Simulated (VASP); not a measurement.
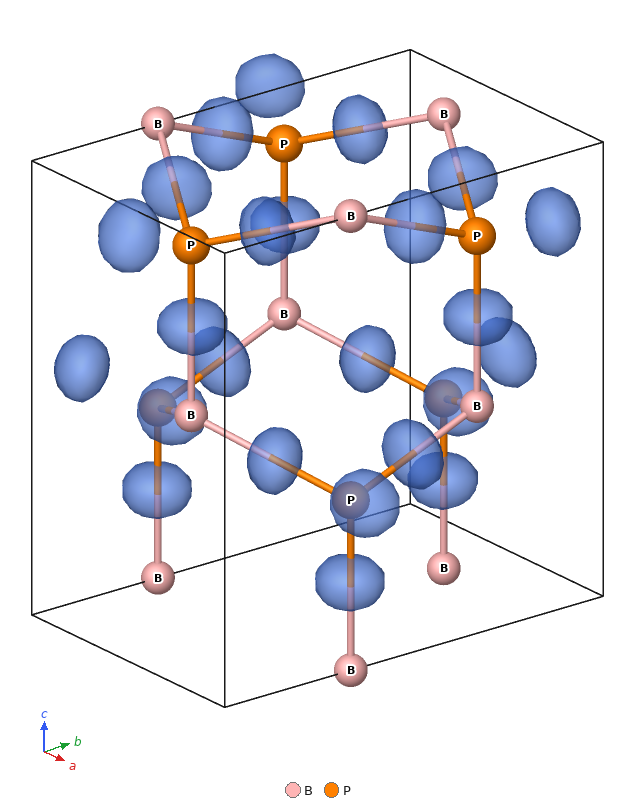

The picture shows: BP. Isosurface of the ELF at 0.9 (blue), seen at an oblique angle. Only the valence region is drawn (cores and ρ < 0.01 e/Å³ removed). Sticks mark near contacts.

Space group Cmc2₁; a structure from a database of computed crystals, not necessarily the ambient phase; changed on purpose from its base cell (strain +0.0600 x Voigt [1, -1, 0, 0, 0, 0], atoms carried along); not relaxed (largest force 1.1 eV/Å); computed pressure about 4 GPa in this cell.

Theory: Kohn-Sham DFT of a periodic cell, PBE, VASP PAW PBE potentials, recommended in VASP 6.6.1.

What do the ELF domains correspond to?

The ELF exceeds this value in 16 regions between bonded B–P atoms (shared pairs), counted in one cell of 8 atoms. Regions shared between cells count once.

Values along the shortest contacts:
B–P (1.85 Å): the ELF peaks at about 0.95 between the atoms: localised, covalent bonding. B–P (1.98 Å): the ELF peaks at about 0.95 between the atoms, as expected for a covalent bond.

Cost: the PBE single point behind this (4 atoms in its input) needed 1.9 min on one MPI rank of Intel Xeon Platinum 8259CL (Skylake/Cascade Lake). Command: `mpirun -np 1 vasp_std > vasp.out`. The host was shared with other jobs.
